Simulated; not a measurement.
TiO2: several calculations on one system

**1. Relaxation**

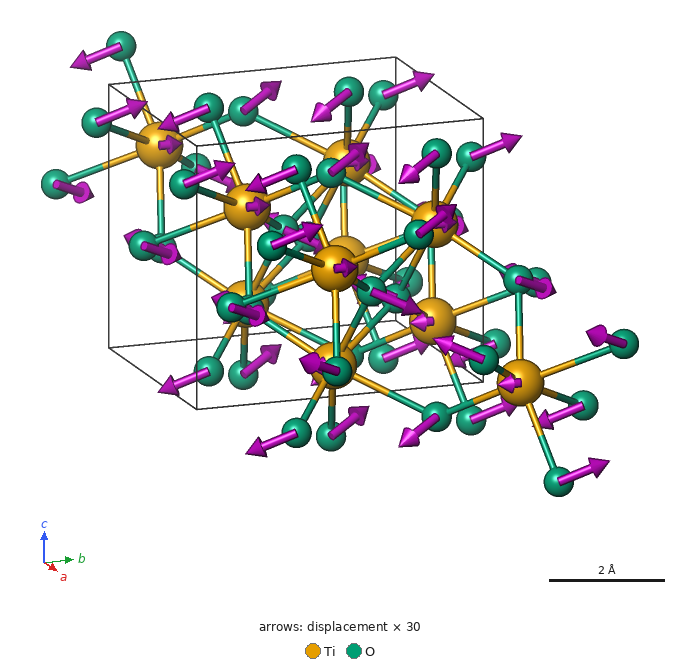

This is a relaxation of solid TiO2 (set up in Pbcn). The starting structure is drawn; purple arrows show the displacements (the part carried along by the change of the cell is left out), 30 times their true length.

The picture is a ball-and-stick view of the cell of the calculation, repeated 2 × 1 × 1 with one cell outlined, seen slightly off an axis.

Case: relaxed at 25 GPa.

Computed with an electronic-structure code, DFT r2SCAN, scalar-relativistic, plane waves, PAW.

Input
```yaml
crystal:
  lattice:
    - [4.414584024, 0.0, 0.0]
    - [0.0, 5.3270839674, 0.0]
    - [0.0, 0.0, 4.7521186418]
  atoms:
    - { symbol: Ti, position: [0.5, 0.6763229935, 0.75] }
    - { symbol: Ti, position: [0.0, 0.8236770065, 0.25] }
    - { symbol: Ti, position: [0.5, 0.3236770065, 0.25] }
    - { symbol: Ti, position: [0.0, 0.1763229935, 0.75] }
    - { symbol: O, position: [0.7310300667, 0.6135390552, 0.0792511997] }
    - { symbol: O, position: [0.2310300667, 0.8864609448, 0.9207488003] }
    - { symbol: O, position: [0.7689699333, 0.8864609448, 0.5792511997] }
    - { symbol: O, position: [0.2689699333, 0.6135390552, 0.4207488003] }
    - { symbol: O, position: [0.7310300667, 0.3864609448, 0.5792511997] }
    - { symbol: O, position: [0.2310300667, 0.1135390552, 0.4207488003] }
    - { symbol: O, position: [0.7689699333, 0.1135390552, 0.0792511997] }
    - { symbol: O, position: [0.2689699333, 0.3864609448, 0.9207488003] }
basis:
  ecutwfc: 500
kpoints:
  mp_grid: { grid: [6, 4, 6] }
hamiltonian:
  xc: r2scan
scf:
  occupations: { method: gaussian, width: 0.02 }
output:
  forces: true
  stress: true
  eigenvalues: true
relax:
  adjacent_minimum: "off"
  f_tol: 0.008
  max_steps: 50
  cell: { stress_tol: 0.08, p_target: 25.0 }
```

Launched with:
```bash
dft run input.yaml --threads 2 --pin off --max-ram 5120MiB --backend cpu --events-out ev --progress --plain --runs-dir out
```

Atoms of which element are displaced furthest, and by how much?

Oxygen: up to 0.033 Å, against 0.015 Å for titanium.

Describe the change and its energy.

The largest moves relative to the cell, 0.033 Å, are those of 8 atoms (O5, O6, O7, O8 and others). O12 goes along [−1 2 1]. By element the largest moves are O 0.033 Å, Ti 0.015 Å. The volume changes by +0.1 %, with a 4.415 → 4.432 Å (+0.4 %), b 5.327 → 5.311 Å (−0.3 %), c 4.752 → 4.754 Å (0.0 %). Some distances before and after: Ti1–Ti3 3.029 → 3.045 Å, Ti1–O6 1.822 → 1.830 Å, Ti1–O5 1.897 → 1.903 Å. Bond angles that change, for instance: O10–Ti4–O11 159.7° → 157.2°. The space group stays Pbcn (No. 60). Over 4 accepted moves (6 points after the start) the energy falls by 4.1 meV per atom. With the target pressure of 25 GPa, the enthalpy E + pV changes by −2.1 meV per atom. Largest force component: 0.21 eV/Å at the start, 0.0003 eV/Å at the end. The pressure goes from 27.17 to 25.00 GPa. The line search rejected the trial step at point 4 of the run, counted from 0. The SCF was repeated once at an unchanged geometry on a basis and grid sized afresh for the cell, which shifted the energy by less than 0.05 meV per atom at most.

**2. A change**

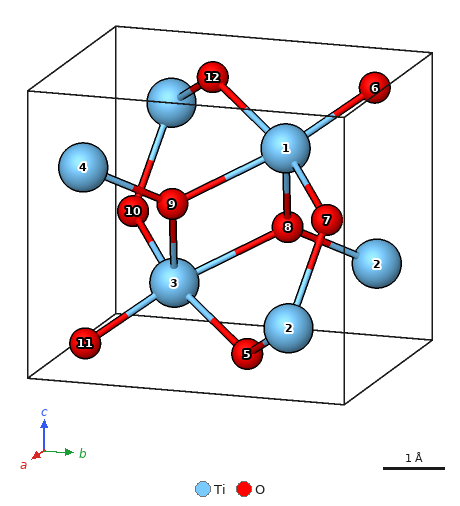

The starting point is crystalline TiO2 (set up in Pbcn). Style: ball-and-stick. Shown: the cell of the calculation, slightly off an axis.

Method: DFT r2SCAN, scalar-relativistic, plane waves, PAW. (plane-wave cutoff 500 eV; k-point mesh 6 × 4 × 6; occupations gaussian; smearing width 0.02 eV; no spin polarisation)

Change: The crystal is put under a hydrostatic pressure of 4 GPa. Cell and atoms are relaxed at that pressure.

Input
```yaml
crystal:
  lattice:
    - [4.519407004, 0.0, 0.0]
    - [0.0, 5.4800945152, 0.0]
    - [0.0, 0.0, 4.8674393901]
  atoms:
    - { symbol: Ti, position: [0.5, 0.6756004986, 0.75] }
    - { symbol: Ti, position: [0.0, 0.8243995014, 0.25] }
    - { symbol: Ti, position: [0.5, 0.3243995014, 0.25] }
    - { symbol: Ti, position: [0.0, 0.1756004986, 0.75] }
    - { symbol: O, position: [0.7291187923, 0.6178035748, 0.0807592343] }
    - { symbol: O, position: [0.2291187923, 0.8821964252, 0.9192407657] }
    - { symbol: O, position: [0.7708812077, 0.8821964252, 0.5807592343] }
    - { symbol: O, position: [0.2708812077, 0.6178035748, 0.4192407657] }
    - { symbol: O, position: [0.7291187923, 0.3821964252, 0.5807592343] }
    - { symbol: O, position: [0.2291187923, 0.1178035748, 0.4192407657] }
    - { symbol: O, position: [0.7708812077, 0.1178035748, 0.0807592343] }
    - { symbol: O, position: [0.2708812077, 0.3821964252, 0.9192407657] }
basis:
  ecutwfc: 500
kpoints:
  mp_grid: { grid: [6, 4, 6] }
hamiltonian:
  xc: r2scan
scf:
  occupations: { method: gaussian, width: 0.02 }
output:
  forces: true
  stress: true
  eigenvalues: true
  write_density: true
  write_potential: true
  elf: true
  volumetric_format: npy
relax:
  adjacent_minimum: "off"
  f_tol: 0.008
  max_steps: 50
  cell: { stress_tol: 0.08, p_target: 4.0 }
```

Run as
```bash
dft run input.yaml --threads 2 --pin off --max-ram 5120MiB --backend cpu --events-out ev --progress --plain --runs-dir out
```

Predict the response.

Answer. Energy change: +2.1 meV per atom. Pressure: 0.0 GPa before, 4.0 GPa after. The drawn cell changes as follows: a 4.545 → 4.523 Å (−0.5 %), b 5.514 → 5.475 Å (−0.7 %), c 4.894 → 4.870 Å (−0.5 %); the volume changes by −1.7 %. The largest moves relative to the cell, 0.010 Å, are those of 8 atoms (O5, O6, O7, O8 and others). O10 goes along [1 −3 1]. Ti stays in place. Among the bonded contacts that change: O–Ti 2.096 → 2.079 Å, O–Ti 1.951 → 1.942 Å, O–Ti 1.869 → 1.863 Å. The space group stays Pbcn (No. 60).

**3. Series**

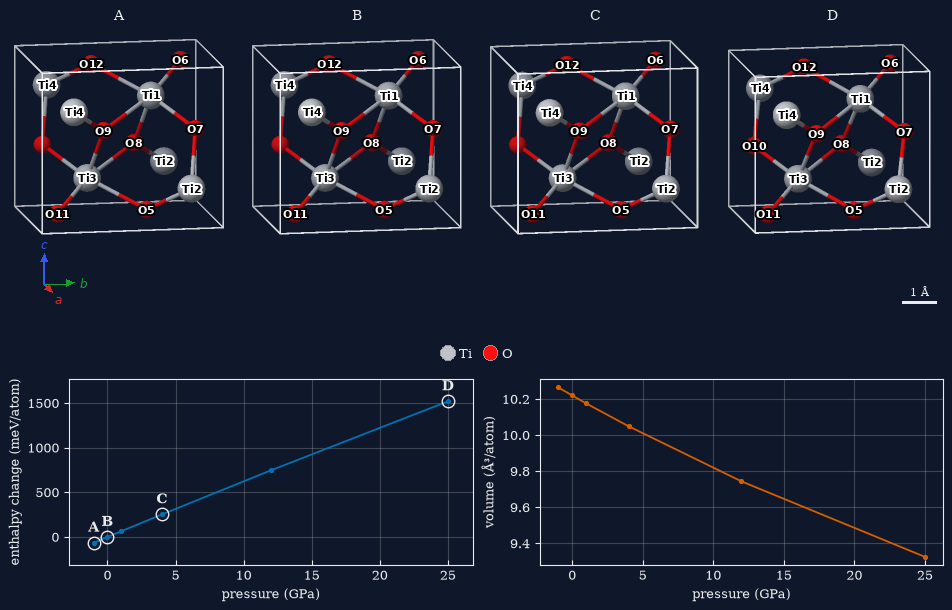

Members of a series of calculations on a crystal of TiO₂ (set up in Pbcn), marked on the first curve. The picture is a ball-and-stick view of the cell of the calculation, seen slightly off an axis.

The calculation used an electronic-structure code, DFT r2SCAN, scalar-relativistic, plane waves, PAW. Settings: plane-wave cutoff 500 eV; k-point mesh 6 × 4 × 6; occupations gaussian; smearing width 0.02 eV; no spin polarisation.

Describe the series.

The structure is relaxed at several pressures. A (pressure −1.0 GPa): enthalpy change −63.9 meV/atom, volume 10.27 Å³ per atom. B (pressure 0.0 GPa): enthalpy change 0.0 meV/atom, volume 10.22 Å³ per atom. C (pressure 4.0 GPa): enthalpy change 253 meV/atom, volume 10.05 Å³ per atom. D (pressure 25.0 GPa): enthalpy change 1520 meV/atom, volume 9.33 Å³ per atom. The rest compares A with D. Cell: a 4.552 → 4.432 Å (−2.6 %), b 5.524 → 5.311 Å (−3.8 %), c 4.899 → 4.754 Å (−3.0 %). Volume −9.2 %. Among the bonded contacts that change: O–Ti 2.101 → 2.020 Å, O–Ti 1.953 → 1.903 Å, O–Ti 1.871 → 1.830 Å.

Cost: 6 of the runs behind this (inputs of 12 atoms) needed 42 to 66 s of wall time each (median 51 s), on 2 threads of AMD EPYC 9R45 (Zen 5). For example: r2SCAN cell relaxation, 66 s. The hosts were shared, so the times are rough. The program was a development build.
